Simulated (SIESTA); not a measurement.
**GaAs: 7 runs along one coordinate**

System: GaAs (2 atoms in the cell).
Method: Kohn-Sham DFT of a periodic cell, PBEsol, PseudoDojo 0.4 standard, converted to PSML, no spin polarisation (SIESTA 5.4.2).

The 7 runs differ only in the geometry, by an even scaling of the cell at fixed fractional positions. The structure derives from an entry of the Crystallography Open Database.

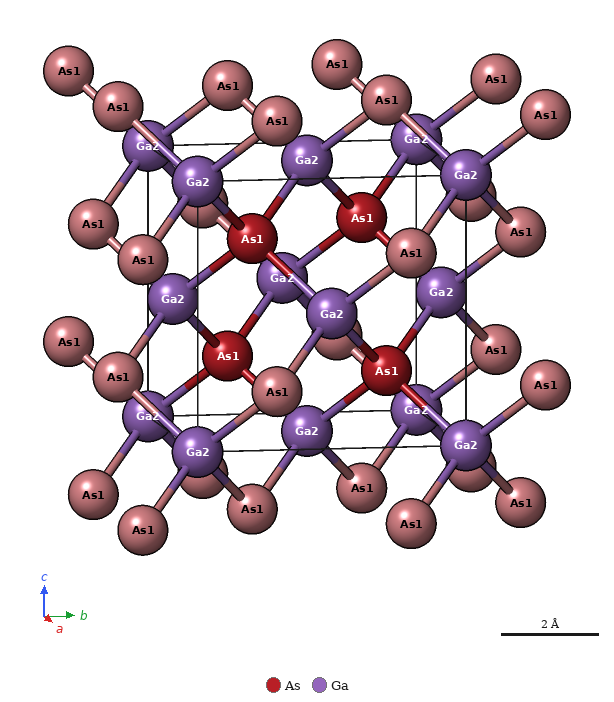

Figure 1. The structure of run 4 (ball-and-stick view of the cell 4 times as large as that of the calculation, set on its symmetry axes, seen slightly off an axis; neighbours outside the cell are drawn fainter; atoms are numbered from 1 in the order of the input). An atom can appear more than once, as a periodic image.

**Input of run 4**
```
SystemName                      GaAs
SystemLabel                     GaAs
NumberOfSpecies                 2
NumberOfAtoms                   2
%block ChemicalSpeciesLabel
  1  33 As
  2  31 Ga
%endblock ChemicalSpeciesLabel

LatticeConstant                 1.0 Ang
%block LatticeVectors
     0.0000000000     2.8268500000     2.8268500000
     2.8268500000     0.0000000000     2.8268500000
     2.8268500000     2.8268500000     0.0000000000
%endblock LatticeVectors
AtomicCoordinatesFormat         Fractional
%block AtomicCoordinatesAndAtomicSpecies
     0.7500000000     0.7500000000     0.7500000000  1  As
     0.0000000000     0.0000000000     0.0000000000  2  Ga
%endblock AtomicCoordinatesAndAtomicSpecies

%block kgrid.MonkhorstPack
    8   0   0  0.0
    0   8   0  0.0
    0   0   8  0.0
%endblock kgrid.MonkhorstPack
XC.Functional                   GGA
XC.Authors                      PBEsol
PAO.BasisSize                   DZP
PAO.EnergyShift                 0.003 Ry
Mesh.Cutoff                     800 Ry
OccupationFunction              FD
ElectronicTemperature           0.05 eV
MaxSCFIterations                120
SCF.MustConverge                false
SCF.Mixer.Method                Pulay
SCF.Mixer.Weight                0.25
SCF.Mixer.History               8
SCF.DM.Tolerance                5.0e-05
SCF.H.Tolerance                 1.0e-03 eV
WriteForces                     true
Charge.Mulliken                 end
Charge.Hirshfeld                end
Charge.Voronoi                  end
SaveRho                         true
SaveElectrostaticPotential      true
%block PAO.Basis
  As 4
  n=4 0 2
    5.501 0.000
  n=4 1 2
    7.312 0.000
  n=3 2 2
    2.890 0.000
  n=4 2 1
    7.312
  Ga 4
  n=4 0 2
    6.562 0.000
  n=4 1 2
    9.354 0.000
  n=3 2 2
    3.582 0.000
  n=4 2 1
    9.354
%endblock PAO.Basis
```

Command:
```bash
siesta GaAs.fdf > GaAs.out 2>&1
```

Lattice vectors (Å) and fractional positions of run 4:
```
   0.000000    2.826850    2.826850
   2.826850    0.000000    2.826850
   2.826850    2.826850    0.000000
As  0.750000  0.750000  0.750000
Ga  0.000000  0.000000  0.000000
```

Run 5 has the same physical settings and fractional positions; its lattice vectors (Å) are:
```
   0.000000    2.845571    2.845571
   2.845571    0.000000    2.845571
   2.845571    2.845571    0.000000
```

**Results, with one run withheld**

```tsv
run	volume per atom (Å³)	free energy per atom, from the lowest run given (meV)	pressure (GPa)	gap on the mesh (eV)
1	21.234	29.25	6.34	1.11
2	21.686	14.27	4.30	0.93
3	22.138	4.74	2.49	0.75
4	22.590	0.00	0.91	0.59
5	23.041	?	?	?
6	23.493	3.06	−1.88	0.28
7	23.945	10.00	−3.02	0.13
```

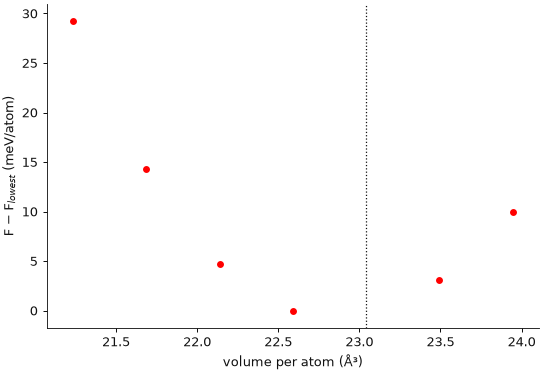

Figure 2. Free energy per atom of the runs given; the dotted line marks run 5.

What should run 5 give?

A cubic polynomial in V^(−2/3) (the Birch–Murnaghan form), fitted to the 6 runs given, misses them by at most 0.01 meV per atom. With x = V^(−2/3) − 0.12554 Å⁻², it reads F = 0.72268 + 2099.1 x + 7.6266e+05 x² + 1.8079e+06 x³ (meV per atom). At run 5 it gives −0.40 meV per atom, and the run itself gives −0.43. The slope of the fit gives a pressure −dF/dV of −0.57 GPa there, and the run prints −0.54 GPa. The fit has its minimum at 22.858 Å³ per atom, where V d²F/dV² gives 72.5 GPa: the bulk modulus at this level, since symmetry fixes the shape and the positions. The gap on the mesh goes, without turning, from 1.11 eV in run 1 to 0.13 eV in run 7; run 5 has 0.43 eV. These are gaps of this functional on this mesh, which can miss the band edges; they aren't the measured gap.

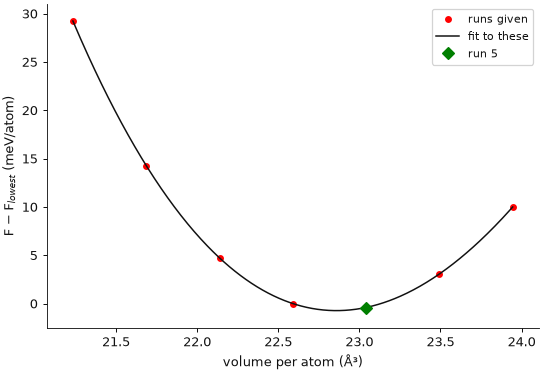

Figure 3. The fit and the withheld run.

**Some lines of the output (run 5)**
```
[...]
outcell: Cell volume (Ang**3)        :     46.0828
stepf: Fermi-Dirac step function
siesta: Etot    =     -4959.920520
siesta: FreeEng =     -4959.920524
        iscf     Eharris(eV)        E_KS(eV)     FreeEng(eV)     dDmax    Ef(eV) dHmax(eV)
siesta: E_KS(eV) =            -4960.1113
siesta: E_KS - E_eggbox =     -4960.1113
siesta: Etot    =     -4960.111310
siesta: FreeEng =     -4960.111362
siesta:         Fermi =      -4.807885
siesta: Cell volume =         46.082758 Ang**3
    Orbital volume contribution        =           2.682094 eV
```

Notes: Points of doubt noted for this run: mulliken charges of long orbitals. With a small basis of atomic orbitals these values can differ much from converged plane-wave results.

Run times: 7 timed runs behind this (PBEsol single point; inputs of 2 atoms) took 62 to 76 s of wall time each (median 69 s), on one thread of Arm Neoverse V2. The hosts were shared, so the times are rough.
